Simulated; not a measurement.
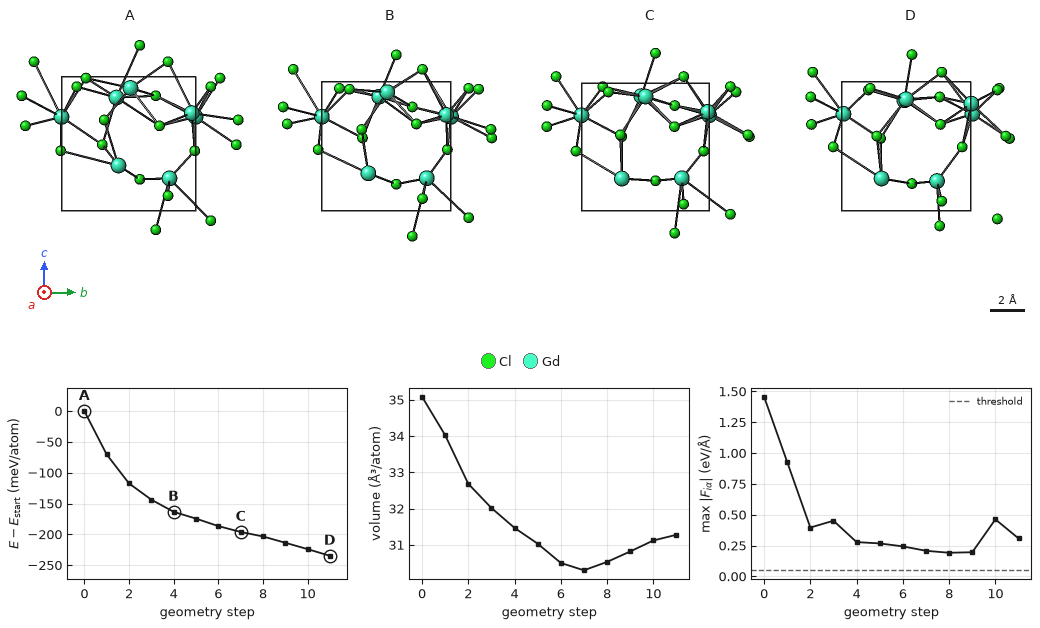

Frames of a relaxation of an amorphous cell of composition Gd2Cl3 (coarse preliminary run), marked on the history of the run. A ball-and-stick model of the cell of the calculation, seen along the a axis.

The calculation used an electronic-structure code, DFT PBE, scalar-relativistic, plane waves, PAW.

The input:
```yaml
crystal:
  lattice:
    - [8.0738064127, 0.0, 0.0]
    - [0.0, 8.0738064127, 0.0]
    - [0.0, 0.0, 8.0738064127]
  atoms:
    - { symbol: Cl, position: [0.4748820821, 0.7028838332, 0.8588272551] }
    - { symbol: Cl, position: [0.20619184, 0.3041634731, 0.4934383854] }
    - { symbol: Cl, position: [0.9649929679, 0.7946929456, 0.1131777198] }
    - { symbol: Cl, position: [0.374299289, 0.5836096085, 0.2355797133] }
    - { symbol: Cl, position: [0.0334559669, 0.1822191324, 0.9909181111] }
    - { symbol: Cl, position: [0.0005228745, 0.7305216026, 0.6341884779] }
    - { symbol: Cl, position: [0.5007392788, 0.9939735984, 0.4484187278] }
    - { symbol: Cl, position: [0.7050969158, 0.3183133046, 0.6786944992] }
    - { symbol: Cl, position: [0.4212823328, 0.1137581152, 0.9268264085] }
    - { symbol: Gd, position: [0.6312871203, 0.4244346254, 0.3382108587], spin: 7.505 }
    - { symbol: Gd, position: [0.8394655078, 0.5141838667, 0.9170361068], spin: 7.505 }
    - { symbol: Gd, position: [0.688392651, 0.9710160981, 0.7297943125], spin: 7.505 }
    - { symbol: Gd, position: [0.6775267724, 0.805364492, 0.2424009073], spin: 7.505 }
    - { symbol: Gd, position: [0.2718565306, 0.4098021219, 0.845702343], spin: 7.505 }
    - { symbol: Gd, position: [0.1904120462, 0.9994452431, 0.7011996214], spin: 7.505 }
basis:
  ecutwfc: 420
kpoints:
  mp_grid: { grid: [1, 1, 1] }
hamiltonian:
  xc: pbe
scf:
  occupations: { method: gaussian, width: 0.05 }
  lower_state_search: "off"
output:
  forces: true
  stress: true
  eigenvalues: true
  populations: true
magnetization:
  spin_polarized: true
relax:
  adjacent_minimum: "off"
  f_tol: 0.05
  max_steps: 45
  cell: { stress_tol: 0.3, fix: [shape] }
```

Launched with:
```bash
dft run input.yaml --threads 8 --pin off --max-ram 14336MiB --backend cpu --events-out ev --progress --plain --runs-dir out
```

What happens along the run?

Answer. The run was cut off at its time limit before the relaxation converged, so the last structure is only a point on the way. The atom that moves furthest relative to the cell is Gd10 (1.15 Å along [−1 −3 −2]). By element the largest moves are Gd 1.15 Å, Cl 0.94 Å. The volume changes by −10.8 %, with a = b = c 8.074 → 7.771 Å (−3.8 %). Some distances before and after: Cl9–Gd10 4.494 → 2.729 Å, Cl9–Gd11 4.675 → 3.313 Å, Cl3–Gd12 4.074 → 2.843 Å, Cl5–Gd12 3.888 → 2.838 Å. New near contacts form, among them: Cl3–Gd12 (4.07 → 2.84 Å), Cl5–Gd12 (3.89 → 2.84 Å), Cl9–Gd10 (4.49 → 2.73 Å), Cl9–Gd11 (4.68 → 3.31 Å). Bond angles that change, for instance: Cl1–Gd11–Cl8 79.3° → 115.7°, Gd11–Cl8–Gd12 119.4° → 85.3°, Cl1–Gd12–Cl7 91.1° → 63.6°. After 11 geometry steps the energy has fallen by 235 meV per atom. Largest force component: 1.5 eV/Å at the start, 0.31 eV/Å at the end. Pressure: −1.44 GPa at the start and −0.33 GPa at the end. The program noted that the starting moments weren't kept. Cost: 6.2 min on 8 threads of Arm Neoverse V1 (shared host), peak memory 0.77 GiB. From step 0 to 4: Gd10 moves most (0.61 Å), volume −10.3 %, energy −163 meV per atom. From step 4 to 7: Gd10 moves most (0.46 Å), volume −3.7 %, energy −32.7 meV per atom. From step 7 to 11: Gd13 moves most (0.63 Å), volume +3.2 %, energy −38.7 meV per atom.

| step | E − E(0), meV/atom | largest force component, eV/Å | pressure, GPa | volume, Å³/atom |
| --- | --- | --- | --- | --- |
| 0 | 0.00 | 1.4579 | -1.44 | 35.087 |
| 1 | -70.29 | 0.9280 | -1.06 | 34.027 |
| 2 | -117.28 | 0.3966 | -0.16 | 32.686 |
| 3 | -143.64 | 0.4519 | -0.03 | 32.020 |
| 4 | -163.38 | 0.2787 | -0.04 | 31.471 |
| 5 | -174.37 | 0.2678 | -0.15 | 31.035 |
| 6 | -186.51 | 0.2438 | 0.03 | 30.505 |
| 7 | -196.03 | 0.2080 | 0.09 | 30.301 |
| 8 | -203.30 | 0.1922 | 0.13 | 30.532 |
| 9 | -213.57 | 0.1963 | 0.07 | 30.820 |
| 10 | -223.87 | 0.4629 | -0.08 | 31.123 |
| 11 | -234.75 | 0.3087 | -0.33 | 31.280 |

Limits of the set-up: the periodic images lie only 8.1 Å apart, so the values are limited by the cell's size.
